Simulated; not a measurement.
# A series of single points on MnAu$_{2}$

System: MnAu$_{2}$ (I4/mmm, 3 atoms in the cell).
Method: Kohn-Sham DFT of a periodic cell, LDA, built-in PAW, spin-polarised.

The 6 runs differ only in the geometry, by an even scaling of the cell at fixed fractional positions. The structure derives from an entry of the Crystallography Open Database.

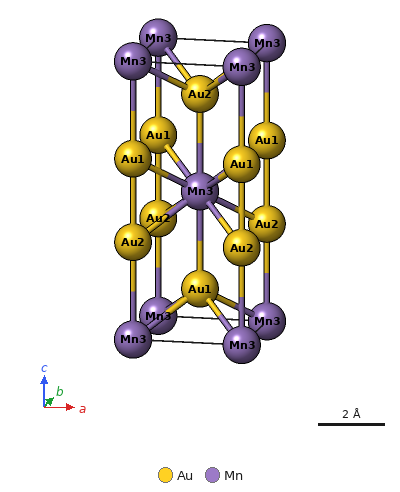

Figure 1. The structure of run 4 (ball-and-stick view of the cell 2 times as large as that of the calculation, set on its symmetry axes, seen slightly off an axis; atoms are numbered from 1 in the order of the input).

**Input of run 4**
```yaml
crystal:
  lattice:
    - [-1.6926360861, 1.6926360861, 4.3244511603]
    - [1.6926360861, -1.6926360861, 4.3244511603]
    - [1.6926360861, 1.6926360861, -4.3244511603]
  atoms:
    - { symbol: Au, position: [0.65, 0.65, 0.0] }
    - { symbol: Au, position: [0.35, 0.35, 0.0] }
    - { symbol: Mn, position: [0.0, 0.0, 0.0], spin: 4.0 }
hamiltonian:
  xc: lda
  pseudopotentials: { kind: paw }
magnetization:
  spin_polarized: true
kpoints:
  mp_grid: { grid: [11, 11, 11] }
scf:
  occupations: { method: fermi_dirac, width: 0.05 }
output:
  forces: true
  stress: true
  eigenvalues: true
```

Command:
```bash
dft run input.yaml --threads 2 --pin off --max-ram 5632MiB --backend cpu --events-out ev --progress --plain --runs-dir out
```

Run 3 differs from it as follows:
```diff
-    - [-1.6926360861, 1.6926360861, 4.3244511603]
-    - [1.6926360861, -1.6926360861, 4.3244511603]
-    - [1.6926360861, 1.6926360861, -4.3244511603]
+    - [-1.6815, 1.6815, 4.296]
+    - [1.6815, -1.6815, 4.296]
+    - [1.6815, 1.6815, -4.296]
```

**Results, with one run withheld**

| run | volume per atom (Å³) | free energy per atom, from the lowest run given (meV) | pressure (GPa) |
| --- | --- | --- | --- |
| 1 | 15.224 | 9.86 | 6.34 |
| 2 | 15.872 | 0.00 | −1.12 |
| 3 | 16.196 | ? | ? |
| 4 | 16.520 | 16.58 | −6.82 |
| 5 | 16.843 | 32.74 | −9.12 |
| 6 | 17.167 | 53.27 | −11.14 |

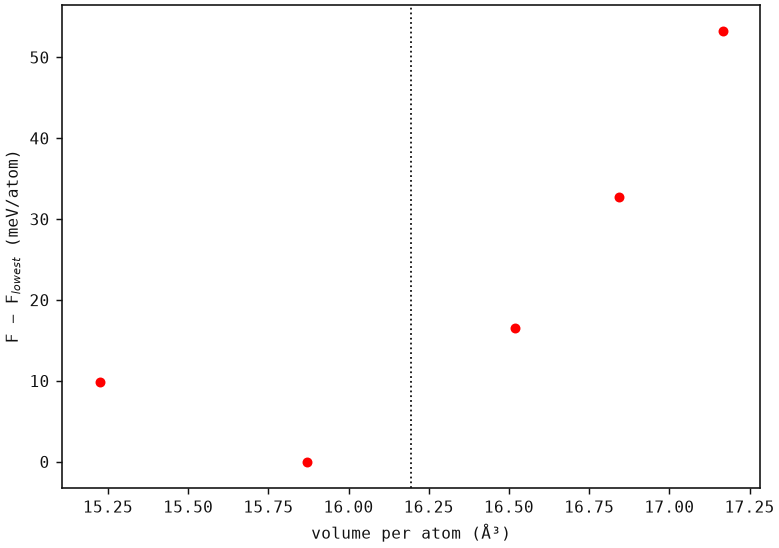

Figure 2. Free energy per atom of the runs given; the dotted line marks run 3.

Fit the runs given and predict run 3.

A cubic polynomial in V^(−2/3) (the Birch–Murnaghan form), fitted to the 5 runs given, misses them by at most 0.01 meV per atom. With x = V^(−2/3) − 0.15555 Å⁻², it reads F = 8.4246 − 4966.3 x + 6.8674e+05 x² + 3.5672e+06 x³ (meV per atom). At run 3 it gives 5.42 meV per atom, and the run itself gives 5.42. The slope of the fit gives a pressure −dF/dV of −4.17 GPa there, and the run prints −4.17 GPa. The fit has its minimum at 15.762 Å³ per atom, where V d²F/dV² gives 166 GPa. Cell shape and fractional positions are held, so this is the stiffness under even scaling; the relaxed bulk modulus wasn't computed.

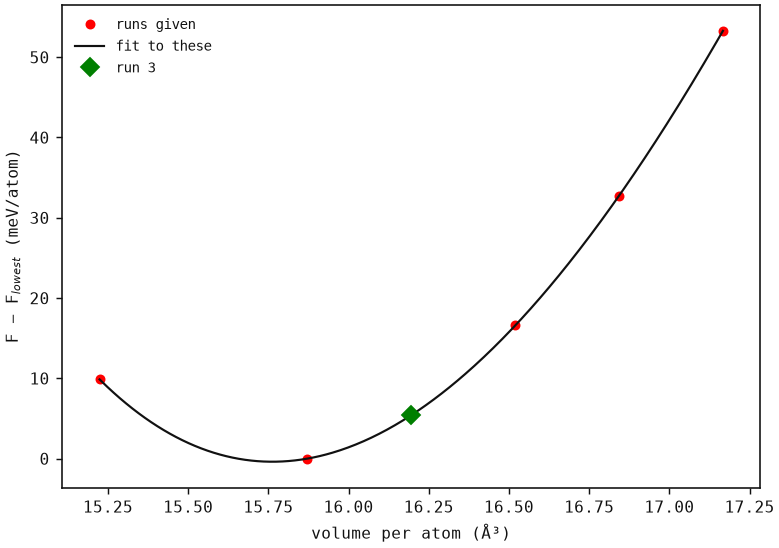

Figure 3. The fit and the withheld run.

**Output, shortened to warnings, some set-up lines, iterations and results (run 3)**
```
Basis set: ecut = 420 eV, 963 PW (Γ), FFT grids on a1+a3, a2+a3, a3
Symmetry: 16 space group operations
k-points: 126 of 1331
Initial density: superposition of atomic densities (chi_scale 0.1, normalization cell, long waves kept (reshape's long-wave potential 0.00 eV rms))
[...]
SCF iter   1: F=—  HF=-29574.569245 eV  |F-HF|=—  |Δ(HF+E_count)|=         —  Δρ=1.26e-1 (↑9.25e-2 ↓1.26e-1)  dr2=3.66e1  dr2_m=2.03e-1  M=3.479 μB ∫|m|=3.585 μB  β_m=0.30  …
SCF iter   2: F=—  HF=-29572.504190 eV  |F-HF|=—  |Δ(HF+E_count)|=    2.07e0  Δρ=5.69e-2 (↑4.33e-2 ↓5.69e-2)  dr2=9.47e0  dr2_m=2.89e-2  M=3.729 μB ∫|m|=3.857 μB  β_m=0.41  …
SCF iter   3: F=—  HF=-29571.076418 eV  |F-HF|=—  |Δ(HF+E_count)|=    1.43e0  Δρ=1.70e-2 (↑1.70e-2 ↓1.57e-2)  dr2=1.19e0  dr2_m=8.81e-3  M=3.849 μB ∫|m|=4.004 μB  β_m=0.51  …
SCF iter   4: F=—  HF=-29570.800423 eV  |F-HF|=—  |Δ(HF+E_count)|=   2.76e-1  Δρ=1.10e-2 (↑8.65e-3 ↓1.10e-2)  dr2=1.36e-1  dr2_m=4.47e-3  M=3.896 μB ∫|m|=4.067 μB  β_m=0.66  …
SCF iter   5: F=—  HF=-29570.842732 eV  |F-HF|=—  |Δ(HF+E_count)|=   4.23e-2  Δρ=8.35e-3 (↑2.89e-3 ↓8.35e-3)  dr2=5.44e-2  dr2_m=4.27e-3  M=3.932 μB ∫|m|=4.108 μB  β_m=0.83  …
SCF iter   6: F=—  HF=-29570.856551 eV  |F-HF|=—  |Δ(HF+E_count)|=   1.38e-2  Δρ=2.03e-3 (↑1.41e-3 ↓2.03e-3)  dr2=1.46e-3  dr2_m=1.12e-3  M=3.948 μB ∫|m|=4.124 μB  β_m=0.92  …
SCF iter   7: F=—  HF=-29570.856288 eV  |F-HF|=—  |Δ(HF+E_count)|=   2.63e-4  Δρ=3.70e-4 (↑3.70e-4 ↓2.11e-4)  dr2=1.19e-4  dr2_m=6.32e-6  M=3.948 μB ∫|m|=4.126 μB  β_m=0.96  …
SCF iter   8: F=—  HF=-29570.856264 eV  |F-HF|=—  |Δ(HF+E_count)|=   2.39e-5  Δρ=6.00e-5 (↑5.88e-5 ↓6.00e-5)  dr2=1.13e-5  dr2_m=1.67e-8  M=3.947 μB ∫|m|=4.125 μB  β_m=0.98  …
SCF iter   9: F=—  HF=-29570.856263 eV  |F-HF|=—  |Δ(HF+E_count)|=   1.57e-6  Δρ=4.96e-5 (↑4.50e-5 ↓4.96e-5)  dr2=1.32e-6  dr2_m=8.24e-7  M=3.947 μB ∫|m|=4.125 μB  β_m=0.99  …
SCF iter  10: F=—  HF=-29570.856263 eV  |F-HF|=—  |Δ(HF+E_count)|=   2.76e-7  Δρ=1.71e-5 (↑1.71e-5 ↓1.16e-5)  dr2=4.44e-7  dr2_m=4.74e-9  M=3.947 μB ∫|m|=4.125 μB  β_m=0.94  …
SCF iter  11: F=—  HF=-29570.856263 eV  |F-HF|=—  |Δ(HF+E_count)|=   2.28e-8  Δρ=1.81e-6 (↑1.47e-6 ↓1.81e-6)  dr2=2.95e-9  dr2_m=2.26e-10  M=3.947 μB ∫|m|=4.125 μB  β_m=0.97  …
SCF iter  12: F=-29570.856263 eV  HF=-29570.856263 eV  |F-HF|=1.43e-9  |Δ(HF+E_count)|=  8.59e-10  Δρ=8.40e-7 (↑8.40e-7 ↓7.60e-7)  dr2=1.50e-9  dr2_m=4.01e-12  M=3.947 μB …
SCF 1 converged in 12 iterations: F = -29570.856263 eV  dr2 = 1.50e-9
SCF converged after 12 iterations
Magnetization: 3.9474 μB (28.4737 up, 24.5263 down)
Absolute magnetization: 4.1273 μB (∫|ρ↑−ρ↓|, with the PAW one-centre terms)
Spin contamination: 0.1537 ħ² per cell (⟨S²⟩ above its minimum at these occupations)
Per-site moments (μB) at R_I (Å): [(0.08244650521175587, 1.06326), (0.08244650521175562, 1.06326), (3.7102237712887813, 1.115725950940967)]
Free energy (F): -29570.856263 eV
Harris-Foulkes:  -29570.856263 eV  (|F-HF|=1.43e-9)
Internal energy: -29570.847152 eV  (E = F + TS)
E sigma→0 (E₀):  -29570.851707 eV
Entropy (-TS):   -0.009110 eV (-3.037 meV/atom)
Fermi energy:    18.778004 eV
--- Per-component energies (eV) ---
  E_band       = -679.907850
  E_kinetic    = 1512.238061
  E_local      = -5377.682449  (includes V_loc(G=0)·N_el)
  E_nonlocal   = 411.926105
  E_hartree    = 2252.748368
  E_xc         = -566.009404
  E_vxc        = -694.921109  (∫ρ·V_xc dr)
  E_paw        = -20091.779739  (= ΣΔE_a)
  E_vpaw       = -1036.967063  (= ΣTr[D̂ρ^β])
  E_aug_tail   = 0.002541  (compensation charges beyond the density's cutoff)
  E_ewald      = -7713.720024
  E_core_change = 1.429388  (= ΣΔE_core)
  E_smearing   = -0.009110  (= −TS)
  E_closure    = 0.000000  (closes the sum)
  Σ components = -29570.856263   (vs F -29570.856263, Δ=0.00e0)
--- Forces (eV/Å), atoms counted from 1 ---
  atom   1  Au    -0.00000000    -0.00000000     1.84186617
  atom   2  Au     0.00000000     0.00000000    -1.84186617
  atom   3  Mn    -0.00000000     0.00000000     0.00000000
  max |Σ_I F_I| component: 4.44e-16 eV/Å
--- Stress (GPa, compression-positive) ---
       -6.868562       0.000000       0.000000
        0.000000      -6.868562       0.000000
        0.000000       0.000000       1.241190
  P = ⅓ Tr σ = -4.1653 GPa (-41.653 kbar)
```

Notes: Spin–orbit coupling is left out, which matters for Au.

Time and hardware: 6 timed runs behind this (LDA single point; inputs of 3 atoms) took 28 to 31 s of wall time each (median 30 s), on 2 threads of Intel Xeon at 2.5 GHz (Skylake/Cascade Lake). The hosts were shared, and the program was a development build.
